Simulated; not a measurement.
## Two runs on La$_{2}$O$_{3}$

System: La$_{2}$O$_{3}$ (P-3m1, 5 atoms in the cell).
Method of run A: DFT PBE, scalar-relativistic, plane waves, PAW, no spin polarisation.

The structure comes from a database or a generator, so it may or may not be a known phase. Text and figures count atoms from 1; the logs count them from 0 in places.

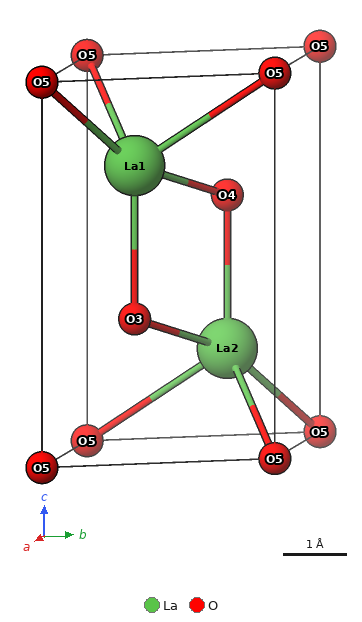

The structure as given in the input (ball-and-stick view of the cell of the calculation, seen slightly off an axis; atoms are numbered from 1 in the order of the input).

## Input, run A
```yaml
crystal:
  lattice:
    - [3.9404102638, 0.0, 0.0]
    - [-1.9702051319, 3.4124953898, 0.0]
    - [0.0, 0.0, 6.1875162698]
  atoms:
    - { symbol: La, position: [0.6666666667, 0.3333333333, 0.7526282407] }
    - { symbol: La, position: [0.3333333333, 0.6666666667, 0.2473717593] }
    - { symbol: O, position: [0.6666666667, 0.3333333333, 0.3546987147] }
    - { symbol: O, position: [0.3333333333, 0.6666666667, 0.6453012853] }
    - { symbol: O, position: [0.0, 0.0, 0.0] }
basis:
  ecutwfc: 420
kpoints:
  mp_grid: { grid: [6, 6, 4] }
  band_path:
    path:
      - [[0.0, 0.0, 0.0], [0.5, 0.0, 0.0], [0.33333333, 0.33333333, 0.0], [0.0, 0.0, 0.0], [0.0, 0.0, 0.5], [0.5, 0.0, 0.5], [0.33333333, 0.33333333, 0.5], [0.0, 0.0, 0.5]]
      - [[0.5, 0.0, 0.5], [0.5, 0.0, 0.0]]
      - [[0.33333333, 0.33333333, 0.5], [0.33333333, 0.33333333, 0.0]]
    npoints: 14
hamiltonian:
  xc: pbe
scf:
  occupations: { method: gaussian, width: 0.02 }
  n_extra_bands: 12
output:
  forces: true
  stress: true
  eigenvalues: true
  populations: true
  dos: { projected: true, de: 0.02, nscf_kmesh: { grid: [9, 9, 6] } }
  bader: true
  write_density: true
  write_potential: true
  elf: true
  volumetric_format: npy
```

Launched with:
```bash
dft run input.yaml --threads 1 --pin off --max-ram 2560MiB --backend cpu --events-out ev --progress --plain --runs-dir out
```

Hardware: 1 thread of Intel Xeon (Sapphire Rapids), 128 GiB of memory available, shared host.

## Output, shortened to warnings, some set-up lines, iterations and results (run A)
```
Basis set: ecut = 420 eV, 1665 PW (Γ), exchange–correlation on 54×54×90 points (8 copies of the dense FFT grid, shifted against one another)
Symmetry: 12 space group operations
k-points: 24 of 144
Initial density: superposition of atomic densities (neutral atoms: chi_scale 0, normalization atom), corrected by the library's trained network
[...]
SCF iter   1: F=—  HF=-14212.067997 eV  |F-HF|=—  |Δ(HF+E_count)|=         —  Δρ=2.27e-3  dr2=4.26e-3  ethr=1.77e-3  ⟨swp⟩=4.9  Hψ=3113  notcnv=0
SCF iter   2: F=—  HF=-14212.068208 eV  |F-HF|=—  |Δ(HF+E_count)|=   2.12e-4  Δρ=1.42e-3  dr2=9.34e-4  ethr=1.06e-5  ⟨swp⟩=2.1  Hψ=1530  notcnv=0  defer=58
SCF iter   3: F=—  HF=-14212.068657 eV  |F-HF|=—  |Δ(HF+E_count)|=   4.48e-4  Δρ=6.65e-4  dr2=3.66e-4  ethr=2.34e-6  ⟨swp⟩=2.0  Hψ=1035  notcnv=0  defer=58
SCF iter   4: F=—  HF=-14212.068845 eV  |F-HF|=—  |Δ(HF+E_count)|=   1.89e-4  Δρ=1.05e-4  dr2=8.07e-6  ethr=9.15e-7  ⟨swp⟩=2.5  Hψ=1010  notcnv=0  defer=58
SCF iter   5: F=—  HF=-14212.068822 eV  |F-HF|=—  |Δ(HF+E_count)|=   2.35e-5  Δρ=6.66e-5  dr2=3.59e-6  ethr=2.02e-8  ⟨swp⟩=2.0  Hψ=1035  notcnv=0  defer=58
SCF iter   6: F=—  HF=-14212.068822 eV  |F-HF|=—  |Δ(HF+E_count)|=   1.44e-7  Δρ=2.50e-5  dr2=3.86e-7  ethr=8.98e-9  ⟨swp⟩=2.0  Hψ=959  notcnv=0  defer=58
SCF iter   7: F=-14212.068822 eV  HF=-14212.068822 eV  |F-HF|=3.58e-8  |Δ(HF+E_count)|=   6.68e-8  Δρ=5.49e-6  dr2=2.58e-8  ethr=2.50e-10  ⟨swp⟩=12.6  Hψ=5134  notcnv=0
SCF 1 converged in 7 iterations: F = -14212.068822 eV  dr2 = 2.58e-8
NSCF: frozen V_eff on 129 k-points
NSCF: frozen V_eff on 62 k-points
SCF converged after 7 iterations
Free energy (F): -14212.068822 eV
Harris-Foulkes:  -14212.068822 eV  (|F-HF|=3.58e-8)
Internal energy: -14212.068822 eV  (E = F + TS)
E sigma→0 (E₀):  -14212.068822 eV
Fermi energy:    11.384625 eV
--- Per-component energies (eV) ---
  E_band       = -15.935020
  E_kinetic    = 911.224500
  E_local      = -1555.140110  (includes V_loc(G=0)·N_el)
  E_nonlocal   = 336.473088
  E_hartree    = 554.151264
  E_xc         = -503.106394
  E_vxc        = -581.493557  (∫ρ·V_xc dr)
  E_paw        = -11307.787095  (= ΣΔE_a)
  E_vpaw       = -235.307478  (= ΣTr[D̂ρ^β])
  E_aug_tail   = 0.007208  (compensation charges beyond the density's cutoff)
  E_ewald      = -2647.891284
  E_smearing   = -0.000000  (= −TS)
  E_closure    = -0.000000  (closes the sum)
  Σ components = -14212.068822   (vs F -14212.068822, Δ=0.00e0)
--- Forces (eV/Å), atoms counted from 1 ---
  atom   1  La    -0.00000000    -0.00000000    -0.00017786
  atom   2  La     0.00000000     0.00000000     0.00017786
  atom   3  O      0.00000000     0.00000000     0.00001226
  atom   4  O     -0.00000000    -0.00000000    -0.00001226
  atom   5  O     -0.00000000     0.00000000     0.00000000
  max |Σ_I F_I| component: 3.70e-17 eV/Å
--- Stress (GPa, compression-positive) ---
        0.003322       0.000000       0.000000
        0.000000       0.003322       0.000000
        0.000000       0.000000       0.011793
  P = ⅓ Tr σ = 0.0061 GPa (0.061 kbar)
--- Löwdin populations: 5 sites ---
  site symbol       q [e]
     0     La     10.0914
     1     La     10.0914
     2      O      6.5184
     3      O      6.5184
     4      O      6.6877
  spilling = 0.002317 (of n_electrons = 40.000000)
--- Bader charges: 5 sites ---
  site symbol  charge [e]  shift [e]
     0     La      2.0181     0.0003
     1     La      2.0181     0.0003
     2      O     -1.3216     0.0003
     3      O     -1.3216     0.0003
     4      O     -1.3929     0.0000
  estimated error of the sums over rays = 2.3e-4 e
```

Run B used a changed input.

## The two runs side by side

```tsv
quantity	run A	run B
outcome	converged	converged
free energy per atom (eV)	−2842.4138	−2765.5654
gap on the mesh (eV)	3.83	3.74
pressure (GPa)	0.01	−7.99
largest force (eV/Å)	0.000	0.191
SCF iterations	7	8
irreducible k-points	24	24
plane waves at Γ	1665	1665
wall time (shared host)	34 s	35 s
```

What was changed in the input?

The change (lines with − go, lines with + come):
```diff
-  xc: pbe
+  xc: lda
```

The total energies belong to different methods, so their difference says nothing on which is more stable or more accurate. The gap on the mesh goes from 3.83 to 3.74 eV. The pressure goes from 0.01 to −7.99 GPa. The largest force goes from 0.000 to 0.191 eV/Å. The functional changes from PBE to LDA. Along LDA, PBEsol, PBE and RPBE the binding weakens and the preferred volume grows, so the same cell is under more pressure with the later ones. The SCF takes 8 iterations against 7.

## Output, shortened to warnings, some set-up lines, iterations and results (run B)
```
Basis set: ecut = 420 eV, 1665 PW (Γ)
Symmetry: 12 space group operations
k-points: 24 of 144
Initial density: superposition of atomic densities (neutral atoms: chi_scale 0, normalization atom), corrected by the library's trained network
[...]
SCF iter   1: F=—  HF=-13827.871460 eV  |F-HF|=—  |Δ(HF+E_count)|=         —  Δρ=1.60e-2  dr2=2.15e-1  ethr=1.77e-3  ⟨swp⟩=5.1  Hψ=3141  notcnv=0
SCF iter   2: F=—  HF=-13827.834109 eV  |F-HF|=—  |Δ(HF+E_count)|=   3.74e-2  Δρ=7.54e-3  dr2=2.98e-2  ethr=5.36e-4  ⟨swp⟩=2.8  Hψ=1450  notcnv=0  defer=169
SCF iter   3: F=—  HF=-13827.827414 eV  |F-HF|=—  |Δ(HF+E_count)|=   6.70e-3  Δρ=2.10e-3  dr2=2.23e-3  ethr=7.46e-5  ⟨swp⟩=2.3  Hψ=989  notcnv=0  defer=169
SCF iter   4: F=—  HF=-13827.827127 eV  |F-HF|=—  |Δ(HF+E_count)|=   2.87e-4  Δρ=1.17e-3  dr2=1.11e-3  ethr=5.58e-6  ⟨swp⟩=2.0  Hψ=1072  notcnv=0  defer=169
SCF iter   5: F=—  HF=-13827.826920 eV  |F-HF|=—  |Δ(HF+E_count)|=   2.07e-4  Δρ=1.77e-4  dr2=3.04e-5  ethr=2.77e-6  ⟨swp⟩=2.0  Hψ=822  notcnv=0  defer=169
SCF iter   6: F=—  HF=-13827.826924 eV  |F-HF|=—  |Δ(HF+E_count)|=   3.48e-6  Δρ=6.33e-5  dr2=3.56e-6  ethr=7.59e-8  ⟨swp⟩=2.2  Hψ=1137  notcnv=0  defer=169
SCF iter   7: F=—  HF=-13827.826924 eV  |F-HF|=—  |Δ(HF+E_count)|=   2.25e-7  Δρ=1.11e-5  dr2=1.23e-7  ethr=8.91e-9  ⟨swp⟩=2.0  Hψ=854  notcnv=0  defer=169
SCF iter   8: F=-13827.826924 eV  HF=-13827.826924 eV  |F-HF|=5.38e-10  |Δ(HF+E_count)|=   5.14e-8  Δρ=2.05e-6  dr2=5.41e-9  ethr=2.50e-10  ⟨swp⟩=12.4  Hψ=5341  notcnv=0
SCF 1 converged in 8 iterations: F = -13827.826924 eV  dr2 = 5.41e-9
NSCF: frozen V_eff on 129 k-points
NSCF: frozen V_eff on 62 k-points
SCF converged after 8 iterations
Free energy (F): -13827.826924 eV
Harris-Foulkes:  -13827.826924 eV  (|F-HF|=5.38e-10)
Internal energy: -13827.826924 eV  (E = F + TS)
E sigma→0 (E₀):  -13827.826924 eV
Fermi energy:    10.940130 eV
--- Per-component energies (eV) ---
  E_band       = -28.342159
  E_kinetic    = 905.668183
  E_local      = -1559.413512  (includes V_loc(G=0)·N_el)
  E_nonlocal   = 349.611344
  E_hartree    = 548.978427
  E_xc         = -495.966352
  E_vxc        = -576.779217  (∫ρ·V_xc dr)
  E_paw        = -10929.757259  (= ΣΔE_a)
  E_vpaw       = -245.394522  (= ΣTr[D̂ρ^β])
  E_aug_tail   = 0.007331  (compensation charges beyond the density's cutoff)
  E_ewald      = -2647.891284
  E_core_change = 0.936197  (= ΣΔE_core)
  E_smearing   = -0.000000  (= −TS)
  E_closure    = 0.000000  (closes the sum)
  Σ components = -13827.826924   (vs F -13827.826924, Δ=0.00e0)
--- Forces (eV/Å), atoms counted from 1 ---
  atom   1  La    -0.00000000    -0.00000000    -0.19100658
  atom   2  La     0.00000000     0.00000000     0.19100658
  atom   3  O      0.00000000     0.00000000     0.02034791
  atom   4  O     -0.00000000    -0.00000000    -0.02034791
  atom   5  O     -0.00000000    -0.00000000     0.00000000
  max |Σ_I F_I| component: 2.63e-31 eV/Å
--- Stress (GPa, compression-positive) ---
       -8.101384       0.000000      -0.000000
        0.000000      -8.101384       0.000000
       -0.000000       0.000000      -7.760323
  P = ⅓ Tr σ = -7.9877 GPa (-79.877 kbar)
--- Löwdin populations: 5 sites ---
  site symbol       q [e]
     0     La     10.1304
     1     La     10.1304
     2      O      6.4915
     3      O      6.4915
     4      O      6.6591
  spilling = 0.002428 (of n_electrons = 40.000000)
--- Bader charges: 5 sites ---
  site symbol  charge [e]  shift [e]
     0     La      1.9990     0.0003
     1     La      1.9990     0.0003
     2      O     -1.3106     0.0003
     3      O     -1.3106     0.0003
     4      O     -1.3767     0.0000
  estimated error of the sums over rays = 2.5e-4 e
```

For run B: The cell is under a tension of 8.0 GPa at this level, so it is not at its volume of zero pressure.
